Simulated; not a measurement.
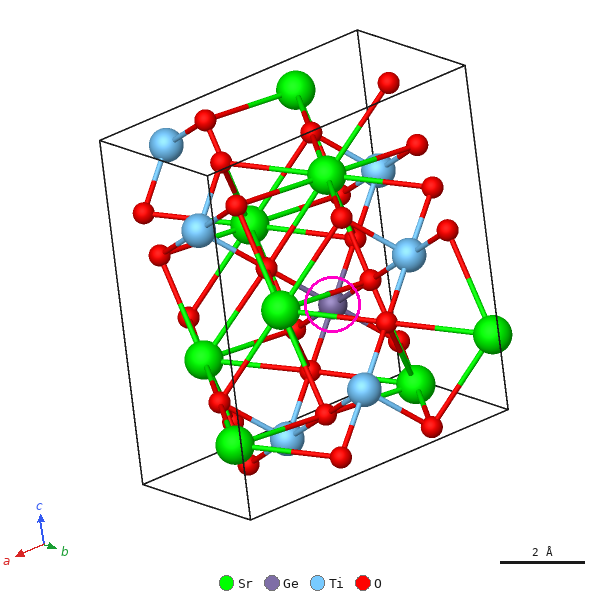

Drawn in the ball-and-stick manner and seen from a general direction. The outline marks the supercell. The host is SrTiO3, in a cell of 35 sites, and the cell is neutral. A ring marks the defect's site.

### Describe the defect.

Germanium on a titanium site (a substitutional impurity). It is bonded to six O in an octahedral arrangement at about 1.9 Å.

The atoms were relaxed in the host's cell with DFT PBEsol, scalar-relativistic, plane waves, PAW.

Time and hardware: a run of the PBEsol relaxation behind this (35 atoms in its input) took 27 s on 8 threads of Arm Neoverse V2, with a peak memory of 2.2 GiB. The machine was shared, so the time is rough. The program was a development build.
